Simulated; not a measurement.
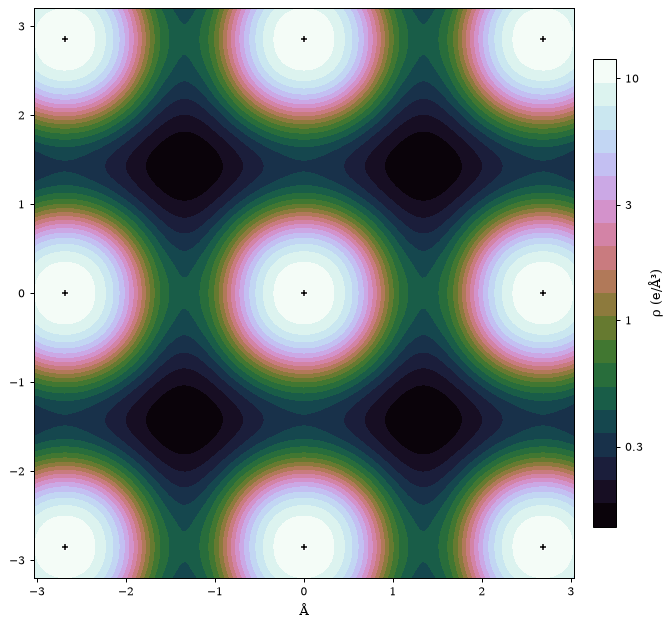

The valence electron density on a plane through atoms (crosses mark nuclei in the plane).

The calculation used an electronic-structure code, DFT PBEsol, scalar-relativistic, plane waves, PAW.

Candidates:
A. SnO, a = 3.36 Å, b = 5.67 Å, c = 4.22 Å, α = 90.00°, β = 90.00°, γ = 90.00°. Space group Pmn2₁; a cell that goes back to a database of computed crystals (as listed there, or changed since), not necessarily the ambient phase; not relaxed (largest force 0.4 eV/Å); computed pressure about −3 GPa in this cell.
B. Pt, a = 2.69 Å, b = 2.85 Å, c = 3.92 Å, α = 90.00°, β = 90.00°, γ = 90.00°. Space group Immm; changed on purpose from its base cell (strain -0.0600 x Voigt [0, 0, 0, 0, 0, 1], atoms carried along).
C. AlP, a = 5.47 Å, b = 5.47 Å, c = 5.47 Å, α = 90.00°, β = 90.00°, γ = 90.00°. Space group F-43m.

> Which candidate gave the map?

Candidate B: Pt on the (001) plane of the conventional cell, which holds Pt. Pt–Pt (2.69 Å): the density is about 0.44 e/Å³ at the midpoint. Pt–Pt (2.85 Å): the density is about 0.33 e/Å³ at the midpoint.

Wall times: PBEsol cell relaxation (2 atoms), 11 s; PBEsol single point (2 runs), 17 to 21 s each. They ran on one thread of various Arm Neoverse and Intel Xeon processors. The times give a sense of scale, and aren't a controlled comparison. The hosts were shared with other jobs. The program was a development build.
